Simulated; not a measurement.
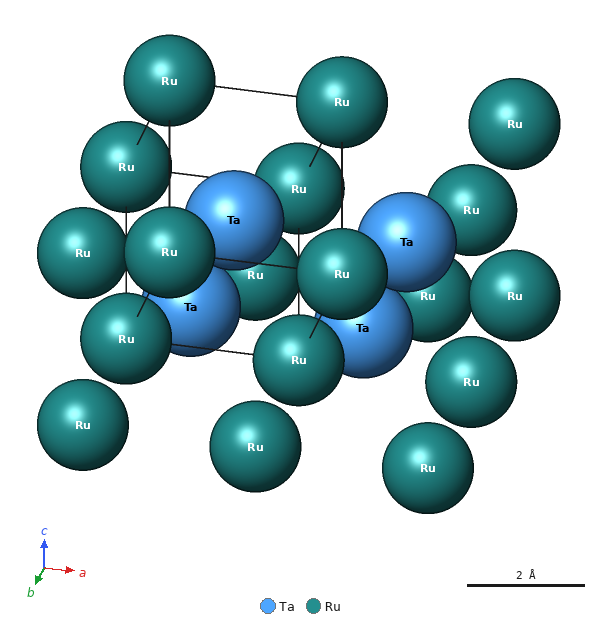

Reference structure: crystalline TaRu (set up in P4/mmm). The picture is a spheres-only view of the cell of the calculation, repeated 2 × 2 × 1 with one cell outlined, seen from a free direction.

Computed with an electronic-structure code, DFT r2SCAN, scalar-relativistic, plane waves, PAW. (plane-wave cutoff 500 eV; k-point mesh 14 × 14 × 12; occupations gaussian; smearing width 0.1 eV; no spin polarisation)

Change: The volume is changed by +3.0 %. The atoms are relaxed in that cell.

### What does the calculation give for the changed structure?

The volume changes by +3.0 %, with a = b 3.043 → 3.074 Å (+1.0 %), c 3.394 → 3.427 Å (+1.0 %). The atoms keep their places relative to the cell (all moves are under 0.005 Å). Among the bonded contacts that change: Ta–Ta 3.043 → 3.074 Å, Ru–Ru 3.043 → 3.074 Å, Ru–Ta 2.740 → 2.768 Å. The space group stays P4/mmm (No. 123). It costs 11.5 meV per atom. The pressure goes from 0.0 to −7.5 GPa. It is metallic before and after.

Wall time of the runs with 2 atoms in the input: r2SCAN fixed-volume relaxation, 42 s; r2SCAN single point, 69 s. They ran on one thread of Arm Neoverse V2. Each time covers all that its run computed. The hosts were shared with other jobs. The program was a development build.
